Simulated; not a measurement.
System: AlCu₃, space group Pm-3m (No. 221).

Starting cell:
```
CELL_PARAMETERS angstrom
3.63187 0.00000 0.00000
0.00000 3.63187 0.00000
0.00000 0.00000 3.63187
ATOMIC_POSITIONS crystal
Al 0.00000 0.00000 0.00000
Cu 0.50000 0.50000 0.00000
Cu 0.50000 0.00000 0.50000
Cu 0.00000 0.50000 0.50000
```

Method: one atom of a crystal moved along a line, all else fixed, by plane-wave density functional theory with PAW datasets, free energies less that of the undisturbed cell, pressure positive in compression; scalar-relativistic. Level: PBEsol, no spin polarisation.

```
       setting                              value
   wave cutoff                             420 eV
        k mesh                           14×14×14
   occupations                           Gaussian
smearing width                            0.15 eV
       k shift             (0, 0, 0) (mesh steps)
         start                            relaxed
    moved atom                                  1
     direction  (0, 0, 1) (Cartesian unit vector)
```

The points at displacement −0.3375, −0.1125, 0.225 and 0.45 follow from computed ones by symmetry.

Predict the energy change, force along the direction (sum over moved atoms) and pressure against displacement. The displacement takes the values −0.4500, −0.3375, −0.2250, −0.1125, 0.0000, 0.1125, 0.2250, 0.3375, 0.3938, 0.4500 Å.

The energy rises on both sides of the starting structure, which is therefore a minimum along this path. The energy change is 0.7795 eV/cell at displacement −0.4500 Å and 0.7795 eV/cell at 0.4500 Å; the lowest computed point is at displacement 0.0000 Å (0.0000 eV/cell), in a single well. The force along the direction (sum over moved atoms) falls from 3.63 eV/Å at displacement −0.4500 Å to −3.63 eV/Å at 0.4500 Å, and changes sign near 0.00 Å. The pressure goes from 7.708 GPa at displacement −0.4500 Å to 7.708 GPa at 0.4500 Å, not monotonically, with a low of 0.040 GPa at 0.0000 Å.

```json
{"displacement (Å)": "-0.4500", "energy change (eV/cell)": "0.7795", "force along the direction (sum over moved atoms) (eV/Å)": "3.63", "pressure (GPa)": "7.708"}
{"displacement (Å)": "-0.3375", "energy change (eV/cell)": "0.4290", "force along the direction (sum over moved atoms) (eV/Å)": "2.62", "pressure (GPa)": "4.351"}
{"displacement (Å)": "-0.2250", "energy change (eV/cell)": "0.1875", "force along the direction (sum over moved atoms) (eV/Å)": "1.69", "pressure (GPa)": "1.952"}
{"displacement (Å)": "-0.1125", "energy change (eV/cell)": "0.0464", "force along the direction (sum over moved atoms) (eV/Å)": "0.83", "pressure (GPa)": "0.517"}
{"displacement (Å)": "0.0000", "energy change (eV/cell)": "0.0000", "force along the direction (sum over moved atoms) (eV/Å)": "0.00", "pressure (GPa)": "0.040"}
{"displacement (Å)": "0.1125", "energy change (eV/cell)": "0.0464", "force along the direction (sum over moved atoms) (eV/Å)": "-0.83", "pressure (GPa)": "0.517"}
{"displacement (Å)": "0.2250", "energy change (eV/cell)": "0.1875", "force along the direction (sum over moved atoms) (eV/Å)": "-1.69", "pressure (GPa)": "1.952"}
{"displacement (Å)": "0.3375", "energy change (eV/cell)": "0.4290", "force along the direction (sum over moved atoms) (eV/Å)": "-2.62", "pressure (GPa)": "4.351"}
{"displacement (Å)": "0.3938", "energy change (eV/cell)": "0.5902", "force along the direction (sum over moved atoms) (eV/Å)": "-3.11", "pressure (GPa)": "5.912"}
{"displacement (Å)": "0.4500", "energy change (eV/cell)": "0.7795", "force along the direction (sum over moved atoms) (eV/Å)": "-3.63", "pressure (GPa)": "7.708"}
```

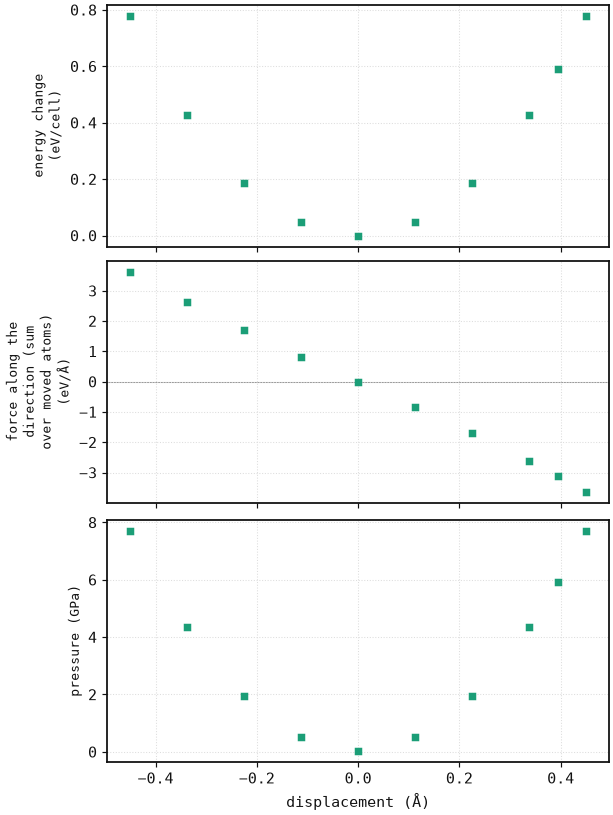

Timing: 6 of the runs behind this (PBEsol single point; inputs of 4 atoms) needed 9.6 to 41 s of wall time each (median 39 s), on one thread of Intel Xeon Platinum 8259CL (Skylake/Cascade Lake). Launch command: `dft run input.yaml --threads 1 --pin off --max-ram 2560MiB --backend cpu --events-out ev --progress --plain --runs-dir out`. The hosts were shared, and the program was a development build.
